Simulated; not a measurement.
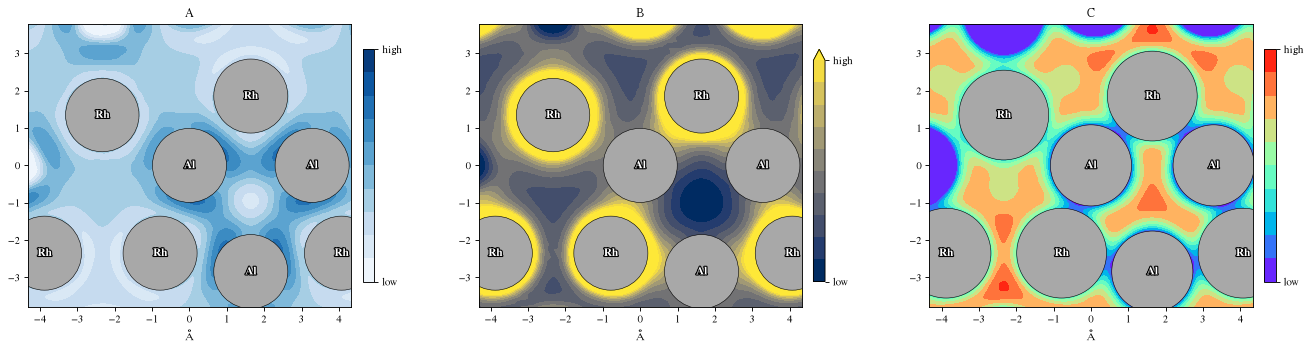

Al5Rh2: 3 fields on the (001) plane of the conventional cell, with unlabelled colour scales. Grey discs cover the atomic cores.

Space group P6₃/mmc; a structure from a database of computed crystals, not necessarily the ambient phase; started from the database_194 prototype, which need not be the ambient phase; computed without spin polarisation.

All numbers below come from DFT PBE, scalar-relativistic, plane waves, PAW.

Question: Which field does each panel show? The fields are: electron localisation function, electrostatic potential energy of an electron and valence pseudo-density.

Answer: Panel A: electron localisation function. Panel B: valence pseudo-density. Panel C: electrostatic potential energy of an electron (low next to the atoms, rising into the space between them). From the grid: Al–Rh (2.48 Å): the density is about 0.45 e/Å³ at the midpoint; the ELF is about 0.45 at the midpoint.

Timing: the PBE cell relaxation behind this (28 atoms in its input) needed 14 min (wall time) on one thread of Arm Neoverse V1, with a peak memory of 1.4 GiB. The host was shared, so the time is rough. The program was a development build.
